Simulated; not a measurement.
GaAs: geometry relaxation (part 3 of 3)

GaAs (slab, 16 atoms in the cell); DFT PBE, scalar-relativistic, plane waves, PAW, no spin polarisation; cutoff 420 eV, 2×3×1 k-mesh, Gaussian smearing of 0.05 eV. The structure derives from an entry of the Crystallography Open Database. The input holds or restrains some coordinates. It belongs to a series of runs on one base structure; here: clean slab, lower planes held.

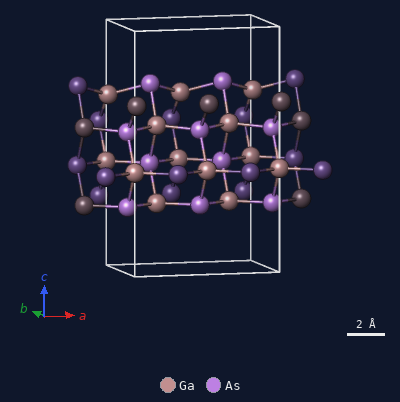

Figure 1. The geometry at step 4 of the log (ball-and-stick view of the cell of the calculation, with the vacuum cut short, seen slightly off an axis; neighbours outside the cell are drawn fainter).

Output, continued
```
  k-point 2: bands = ["-35.3731", "-35.3731", "-35.3694", "-35.3694", "-35.3632", "-35.3632", "-35.3616", "-35.3616", "-35.3531", "-35.3531", "-35.3511", "-35.3511", "-35.3510", "-35.3510", "-35.3504", "-35.3504", "-35.3324", "-35.3324", "-35.3270", "-35.3270", "-35.0865", "-35.0865", "-35.0773", "-35.0773", "-35.0549", "-35.0549", "-35.0480", "-35.0480", "-35.0392", "-35.0392", "-34.8701", "-34.8701", "-34.8665", "-34.8665", "-34.7900", "-34.7900", "-34.7627", "-34.7627", "-34.7455", "-34.7455", "-15.1739", "-15.1739", "-15.1068", "-15.1068", "-15.1063", "-15.1063", "-15.0930", "-15.0930", "-15.0709", "-15.0709", "-15.0582", "-15.0582", "-15.0532", "-15.0532", "-15.0302", "-15.0302", "-14.9996", "-14.9996", "-14.9734", "-14.9734", "-14.9642", "-14.9642", "-14.9617", "-14.9617", "-14.9457", "-14.9457", "-14.9364", "-14.9364", "-14.9325", "-14.9325", "-14.8733", "-14.8733", "-14.8619", "-14.8619", "-14.8375", "-14.8375", "-14.8043", "-14.8043", "-14.7873", "-14.7873", "-11.8128", "-11.8128", "-10.9596", "-10.9596", "-10.2639", "-10.2639", "-10.0131", "-10.0131", "-6.5309", "-6.5309", "-6.0499", "-6.0499", "-4.9620", "-4.9620", "-3.7936", "-3.7936", "-3.6127", "-3.6127", "-2.9805", "-2.9805", "-2.7853", "-2.7853", "-2.5956", "-2.5956", "-1.9076", "-1.9076", "-1.7654", "-1.7654", "-1.2181", "-1.2181", "-0.5539", "-0.5539", "0.5686", "0.5686", "1.6426", "1.6426", "2.2499", "2.2499", "2.5867", "2.5867", "2.8992", "2.8992", "3.3417", "3.3417", "3.5834", "3.5834", "4.0204", "4.0204", "4.3447", "4.3447", "4.8000", "4.8000", "4.9494", "4.9494", "5.1538"]
  k-point 3: bands = ["-35.3731", "-35.3731", "-35.3694", "-35.3694", "-35.3631", "-35.3631", "-35.3617", "-35.3617", "-35.3531", "-35.3531", "-35.3511", "-35.3511", "-35.3510", "-35.3510", "-35.3504", "-35.3504", "-35.3324", "-35.3324", "-35.3270", "-35.3270", "-35.0865", "-35.0865", "-35.0773", "-35.0773", "-35.0549", "-35.0549", "-35.0480", "-35.0480", "-35.0392", "-35.0392", "-34.8701", "-34.8701", "-34.8665", "-34.8665", "-34.7900", "-34.7900", "-34.7627", "-34.7627", "-34.7455", "-34.7455", "-15.1749", "-15.1749", "-15.1072", "-15.1072", "-15.1047", "-15.1047", "-15.0923", "-15.0923", "-15.0708", "-15.0708", "-15.0577", "-15.0577", "-15.0446", "-15.0446", "-15.0313", "-15.0313", "-14.9999", "-14.9999", "-14.9780", "-14.9780", "-14.9700", "-14.9700", "-14.9601", "-14.9601", "-14.9460", "-14.9460", "-14.9360", "-14.9360", "-14.9319", "-14.9319", "-14.8776", "-14.8776", "-14.8647", "-14.8647", "-14.8384", "-14.8384", "-14.8039", "-14.8039", "-14.7867", "-14.7867", "-11.4932", "-11.4932", "-10.8567", "-10.8567", "-10.6148", "-10.6148", "-10.2392", "-10.2392", "-6.1547", "-6.1547", "-5.9553", "-5.9553", "-5.3452", "-5.3452", "-4.7600", "-4.7600", "-3.2845", "-3.2845", "-3.1814", "-3.1814", "-2.5631", "-2.5631", "-2.1367", "-2.1367", "-1.9062", "-1.9062", "-1.5073", "-1.5073", "-1.1017", "-1.1017", "-0.4547", "-0.4547", "0.5379", "0.5379", "1.5983", "1.5983", "2.1895", "2.1895", "2.6811", "2.6811", "3.3321", "3.3321", "3.7833", "3.7833", "4.1804", "4.1804", "4.4748", "4.4748", "4.6845", "4.6845", "4.9916", "4.9916", "5.1290", "5.1290", "5.2489"]
--- Relaxed structure (6 steps of the walk, 6 accepted, 0 SCFs on fresh bases) ---
  F+E_penalty+E_count = -69114.00893704 eV   max|allowed force component| = 2.538e-2 eV/Å
  atoms:
    - { symbol: Ga, position: [0.24999999999999997, 0.49999999999999994, 0.36209088489999997] }
    - { symbol: Ga, position: [0.7499999999999999, 0.49999999999999994, 0.36209088489999997] }
    - { symbol: As, position: [0.49999999999999994, 0.24999999999999997, 0.36209088489999997] }
    - { symbol: As, position: [0.0, 0.24999999999999997, 0.36209088489999997] }
    - { symbol: Ga, position: [0.49999999999999994, 0.0, 0.454030295] }
    - { symbol: Ga, position: [0.0, 0.0, 0.454030295] }
    - { symbol: As, position: [0.7499999999999999, 0.7499999999999999, 0.454030295] }
    - { symbol: As, position: [0.24999999999999997, 0.7499999999999999, 0.454030295] }
    - { symbol: Ga, position: [0.7499999999999999, 0.5053677290984884, 0.5516131813469405] }
    - { symbol: Ga, position: [0.24999999999999997, 0.5053677290984884, 0.5516131813469405] }
    - { symbol: As, position: [4.7623123501752067e-20, 0.2576415134518401, 0.546127454993788] }
    - { symbol: As, position: [0.49999999999999994, 0.2576415134518401, 0.546127454993788] }
    - { symbol: Ga, position: [-5.543550591590237e-18, -0.05934833594850639, 0.6195462903399924] }
    - { symbol: Ga, position: [0.49999999999999994, -0.05934833594850639, 0.6195462903399924] }
    - { symbol: As, position: [0.24999999999999997, 0.7281211684107354, 0.6486389721637303] }
    - { symbol: As, position: [0.7499999999999999, 0.7281211684107354, 0.6486389721637303] }
```

Trajectory as extended XYZ (Å, eV, eV/Å), 6 frames, from step=1 to step=6
```
16
Lattice="8.1252 0.0000 0.0000 0.0000 5.7454 0.0000 0.0000 0.0000 22.0939" Properties=species:S:1:pos:R:3:forces:R:3 step=1 energy=-69112.93484
Ga    2.0313    2.8727    8.0000    0.0000  -0.8166   1.1467
Ga    6.0939    2.8727    8.0000    0.0000  -0.8166   1.1467
As    4.0626    1.4363    8.0000    0.0000   0.1802  -1.0707
As    0.0000    1.4363    8.0000    0.0000   0.1802  -1.0707
Ga    4.0626    0.0000   10.0313    0.0000   0.0514   0.0009
Ga    0.0000    0.0000   10.0313    0.0000   0.0514   0.0009
As    6.0939    4.3090   10.0313    0.0000   0.5852  -0.5617
As    2.0313    4.3090   10.0313    0.0000   0.5852  -0.5617
Ga    6.0939    2.8727   12.0626    0.0000   0.0510  -0.0005
Ga    2.0313    2.8727   12.0626    0.0000   0.0510  -0.0005
As    0.0000    1.4363   12.0626    0.0000   0.5853   0.5609
As    4.0626    1.4363   12.0626    0.0000   0.5853   0.5609
Ga    0.0000    0.0000   14.0939    0.0000  -0.8172  -1.1468
Ga    4.0626    0.0000   14.0939    0.0000  -0.8172  -1.1468
As    2.0313    4.3090   14.0939    0.0000   0.1804   1.0706
As    6.0939    4.3090   14.0939    0.0000   0.1804   1.0706
16
Lattice="8.1252 0.0000 0.0000 0.0000 5.7454 0.0000 0.0000 0.0000 22.0939" Properties=species:S:1:pos:R:3:forces:R:3 step=2 energy=-69113.66468
Ga    2.0313    2.8727    8.0000    0.0000  -0.9303   1.2177
Ga    6.0939    2.8727    8.0000    0.0000  -0.9303   1.2177
As    4.0626    1.4363    8.0000    0.0000   0.2190  -1.1966
As    0.0000    1.4363    8.0000    0.0000   0.2190  -1.1966
Ga    4.0626    0.0000   10.0313    0.0000   0.3126   0.2780
Ga    0.0000    0.0000   10.0313    0.0000   0.3126   0.2780
As    6.0939    4.3090   10.0313    0.0000   0.6376  -0.4940
As    2.0313    4.3090   10.0313    0.0000   0.6376  -0.4940
Ga    6.0939    2.9188   12.0995    0.0000   0.1123   0.2704
Ga    2.0313    2.9188   12.0995    0.0000   0.1123   0.2704
As    0.0000    1.5032   12.0828    0.0000   0.0324   0.1638
As    4.0626    1.5032   12.0828    0.0000   0.0324   0.1638
Ga    0.0000   -0.1233   13.9430    0.0000  -0.4494  -0.7133
Ga    4.0626   -0.1233   13.9430    0.0000  -0.4494  -0.7133
As    2.0313    4.2554   14.2364    0.0000   0.0662   0.4743
As    6.0939    4.2554   14.2364    0.0000   0.0662   0.4743
16
Lattice="8.1252 0.0000 0.0000 0.0000 5.7454 0.0000 0.0000 0.0000 22.0939" Properties=species:S:1:pos:R:3:forces:R:3 step=3 energy=-69113.96068
Ga    2.0313    2.8727    8.0000    0.0000  -0.9936   1.2494
Ga    6.0939    2.8727    8.0000    0.0000  -0.9936   1.2494
As    4.0626    1.4363    8.0000    0.0000   0.2454  -1.2752
As    0.0000    1.4363    8.0000    0.0000   0.2454  -1.2752
Ga    4.0626    0.0000   10.0313    0.0000   0.4188   0.3294
Ga    0.0000    0.0000   10.0313    0.0000   0.4188   0.3294
As    6.0939    4.3090   10.0313    0.0000   0.5705  -0.3347
As    2.0313    4.3090   10.0313    0.0000   0.5705  -0.3347
Ga    6.0939    2.9462   12.1580    0.0000  -0.0272   0.2459
Ga    2.0313    2.9462   12.1580    0.0000  -0.0272   0.2459
As    0.0000    1.5174   12.0815    0.0000  -0.0712  -0.0229
As    4.0626    1.5174   12.0815    0.0000  -0.0712  -0.0229
Ga    0.0000   -0.2394   13.7865    0.0000  -0.1693  -0.2083
Ga    4.0626   -0.2394   13.7865    0.0000  -0.1693  -0.2083
As    2.0313    4.2266   14.3319    0.0000   0.0267   0.0166
As    6.0939    4.2266   14.3319    0.0000   0.0267   0.0166
16
Lattice="8.1252 0.0000 0.0000 0.0000 5.7454 0.0000 0.0000 0.0000 22.0939" Properties=species:S:1:pos:R:3:forces:R:3 step=4 energy=-69113.99680
Ga    2.0313    2.8727    8.0000    0.0000  -0.9673   1.2820
Ga    6.0939    2.8727    8.0000    0.0000  -0.9673   1.2820
As    4.0626    1.4363    8.0000    0.0000   0.2412  -1.2742
As    0.0000    1.4363    8.0000    0.0000   0.2412  -1.2742
Ga    4.0626    0.0000   10.0313    0.0000   0.2875   0.1625
Ga    0.0000    0.0000   10.0313    0.0000   0.2875   0.1625
As    6.0939    4.3090   10.0313    0.0000   0.3077  -0.0461
As    2.0313    4.3090   10.0313    0.0000   0.3077  -0.0461
Ga    6.0939    2.8643   12.2388    0.0000   0.0869  -0.1869
Ga    2.0313    2.8643   12.2388    0.0000   0.0869  -0.1869
As    0.0000    1.4487   12.0832    0.0000   0.0116   0.0425
As    4.0626    1.4487   12.0832    0.0000   0.0116   0.0425
Ga    0.0000   -0.3778   13.7042    0.0000   0.0300  -0.0037
Ga    4.0626   -0.3778   13.7042    0.0000   0.0300  -0.0037
As    2.0313    4.1569   14.3658    0.0000   0.0029   0.0240
As    6.0939    4.1569   14.3658    0.0000   0.0029   0.0240
16
Lattice="8.1252 0.0000 0.0000 0.0000 5.7454 0.0000 0.0000 0.0000 22.0939" Properties=species:S:1:pos:R:3:forces:R:3 step=5 energy=-69114.00894
Ga    2.0313    2.8727    8.0000    0.0000  -0.9900   1.2735
Ga    6.0939    2.8727    8.0000    0.0000  -0.9900   1.2735
As    4.0626    1.4363    8.0000    0.0000   0.2423  -1.2999
As    0.0000    1.4363    8.0000    0.0000   0.2423  -1.2999
Ga    4.0626    0.0000   10.0313    0.0000   0.3397   0.2060
Ga    0.0000    0.0000   10.0313    0.0000   0.3397   0.2060
As    6.0939    4.3090   10.0313    0.0000   0.4314  -0.2122
As    2.0313    4.3090   10.0313    0.0000   0.4314  -0.2122
Ga    6.0939    2.9035   12.1873    0.0000  -0.0196   0.0031
Ga    2.0313    2.9035   12.1873    0.0000  -0.0196   0.0031
As    0.0000    1.4803   12.0661    0.0000  -0.0043   0.0255
As    4.0626    1.4803   12.0661    0.0000  -0.0043   0.0255
Ga    0.0000   -0.3410   13.6882    0.0000   0.0058  -0.0032
Ga    4.0626   -0.3410   13.6882    0.0000   0.0058  -0.0032
As    2.0313    4.1833   14.3310    0.0000  -0.0056   0.0076
As    6.0939    4.1833   14.3310    0.0000  -0.0056   0.0076
16
Lattice="8.1252 0.0000 0.0000 0.0000 5.7454 0.0000 0.0000 0.0000 22.0939" Properties=species:S:1:pos:R:3:forces:R:3 step=6 energy=-69114.00894
Ga    2.0313    2.8727    8.0000    0.0000  -0.9899   1.2735
Ga    6.0939    2.8727    8.0000    0.0000  -0.9899   1.2735
As    4.0626    1.4363    8.0000    0.0000   0.2423  -1.2999
As    0.0000    1.4363    8.0000    0.0000   0.2423  -1.2999
Ga    4.0626    0.0000   10.0313    0.0000   0.3397   0.2060
Ga    0.0000    0.0000   10.0313    0.0000   0.3397   0.2060
As    6.0939    4.3090   10.0313    0.0000   0.4314  -0.2122
As    2.0313    4.3090   10.0313    0.0000   0.4314  -0.2122
Ga    6.0939    2.9035   12.1873    0.0000  -0.0195   0.0029
Ga    2.0313    2.9035   12.1873    0.0000  -0.0195   0.0029
As    0.0000    1.4803   12.0661    0.0000  -0.0043   0.0254
As    4.0626    1.4803   12.0661    0.0000  -0.0043   0.0254
Ga    0.0000   -0.3410   13.6882    0.0000   0.0059  -0.0032
Ga    4.0626   -0.3410   13.6882    0.0000   0.0059  -0.0032
As    2.0313    4.1833   14.3310    0.0000  -0.0056   0.0076
As    6.0939    4.1833   14.3310    0.0000  -0.0056   0.0076
```

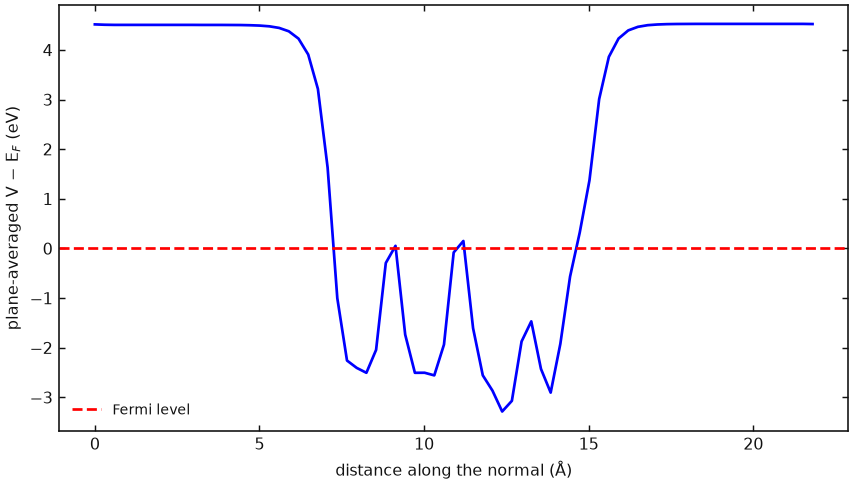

Figure 2. Plane average of the electrostatic potential energy of an electron across the cell, from the Fermi level. The vacuum level lies 4.52 eV above the Fermi level on the upper side and 4.50 eV on the lower.

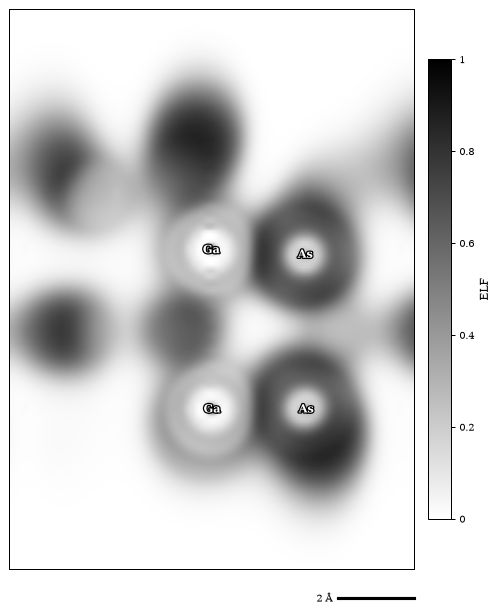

Figure 3. ELF on the (110) plane of the calculation cell, a cut from vacuum to vacuum. The plane passes through Ga and As nuclei. Ga–As (2.49 Å): the ELF is about 0.70 at the midpoint. The strong features right at Ga lie inside the PAW spheres (semicore, d or f shells) and say nothing about bonding. In a PAW calculation such maps are meaningful between the atoms, not at the nuclei.

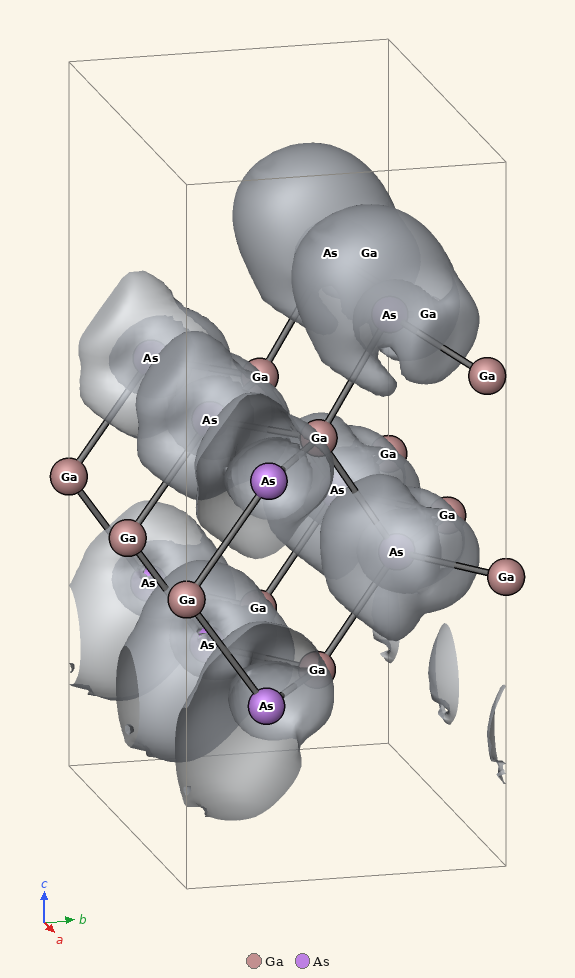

Figure 4. Isosurface of the electron localisation function at 0.6 (grey), seen slightly off an axis. Only the valence region is drawn (cores and ρ < 0.01 e/Å³ removed). Sticks mark near contacts. Counts are for one cell; the picture repeats the cell along the surface. Along the contacts the grid gives the following. Ga–As (2.48 Å): the ELF peaks at about 0.80 between the atoms, as expected for localised, shared-pair bonding.

This output came from the following input.

The input
```yaml
crystal:
  lattice:
    - [8.1252007312, 0.0, 0.0]
    - [0.0, 5.7453845355, 0.0]
    - [0.0, 0.0, 22.0939005484]
  atoms:
    - { symbol: Ga, position: [0.25, 0.5, 0.3620908849] }
    - { symbol: Ga, position: [0.75, 0.5, 0.3620908849] }
    - { symbol: As, position: [0.5, 0.25, 0.3620908849] }
    - { symbol: As, position: [0.0, 0.25, 0.3620908849] }
    - { symbol: Ga, position: [0.5, 0.0, 0.454030295] }
    - { symbol: Ga, position: [0.0, 0.0, 0.454030295] }
    - { symbol: As, position: [0.75, 0.75, 0.454030295] }
    - { symbol: As, position: [0.25, 0.75, 0.454030295] }
    - { symbol: Ga, position: [0.75, 0.5, 0.545969705] }
    - { symbol: Ga, position: [0.25, 0.5, 0.545969705] }
    - { symbol: As, position: [0.0, 0.25, 0.545969705] }
    - { symbol: As, position: [0.5, 0.25, 0.545969705] }
    - { symbol: Ga, position: [0.0, 0.0, 0.6379091151] }
    - { symbol: Ga, position: [0.5, 0.0, 0.6379091151] }
    - { symbol: As, position: [0.25, 0.75, 0.6379091151] }
    - { symbol: As, position: [0.75, 0.75, 0.6379091151] }
basis:
  ecutwfc: 420
kpoints:
  mp_grid: { grid: [2, 3, 1] }
hamiltonian:
  xc: pbe
scf:
  occupations: { method: gaussian, width: 0.05 }
output:
  forces: true
  eigenvalues: true
  write_density: true
  write_potential: true
  elf: true
  volumetric_format: npy
relax:
  adjacent_minimum: "off"
  f_tol: 0.03
  max_steps: 70
  constraints: [{ sites: [0, 1, 2, 3, 4, 5, 6, 7] }]
efield:
  axis: 3
  dipole_correction: true
  ramp_width: 0.04
```

Run as:
```bash
dft run input.yaml --threads 4 --pin off --max-ram 10240MiB --backend cpu --events-out ev --progress --plain --runs-dir out
```

Key numbers

- outcome: converged under the restraints of the input
- electrons treated: 224
- free energy: −69114.0089 eV
- vacuum level above the Fermi level, top face: 4.52 eV
- vacuum level above the Fermi level, bottom face: 4.50 eV
- Fermi energy: 0.002 eV
- gap on the k-point mesh: 0.64 eV
- final volume: 1031.40 Å³
- vacuum level above the Fermi level (upper face): 4.52 eV
- largest force (length of the vector) at the end, held atoms and coordinates included: 1.613 eV/Å
- hardware: 4 threads of Arm Neoverse V2, 24 GiB of memory available, shared host
- wall time: 1.8 min (CPU time 5.6 min)
- peak memory: 2.2 GiB

Remarks

The program warns: the exchange-correlation potential is rough where the density is thin.
